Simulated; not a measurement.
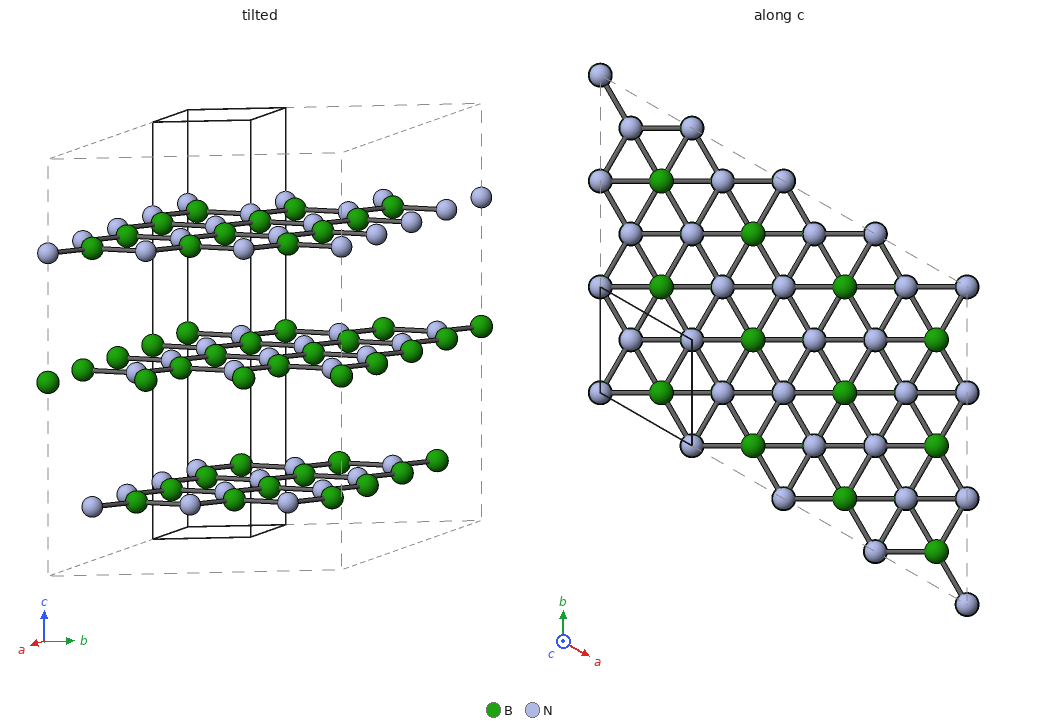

This ball-and-stick model is shown slightly off an axis and along the c axis. The picture spans 4×3×1 cells, one conventional unit cell being drawn with solid lines.

BN, space group P3m1 (No. 156), a = 2.51 Å, b = 2.51 Å, c = 10.63 Å, α = 90.00°, β = 90.00°, γ = 120.00°.

Setup: DFT PBE+D3(BJ), scalar-relativistic, plane waves, PAW; plane waves up to 420 eV, k-points about 0.29 Å⁻¹ apart, Gaussian smearing of 0.05 eV, no spin polarisation.

### Classify it as metallic or gapped, with the value.

An insulator at this level, with a gap of 4.33 eV on the k-mesh (the true edges may lie between mesh points, so the gap can be somewhat smaller).

### Under what pressure is the structure?

The computed pressure is -0.1 GPa, close to zero. The stress isn't hydrostatic: its largest component is 0.6 GPa in size.

The structure comes from a structure listed in the Materials Project. The crystal was then opened or pressed together across a cut. It was run through an electronic-structure code as a DFT input.

The PBE+D3(BJ) single point behind this (6 atoms in its input) took 0.57 s on 2 threads of AMD EPYC 9B45 (Zen 5), with a peak memory of 0.37 GiB. The host was shared, so the time is rough. The program was a development build.
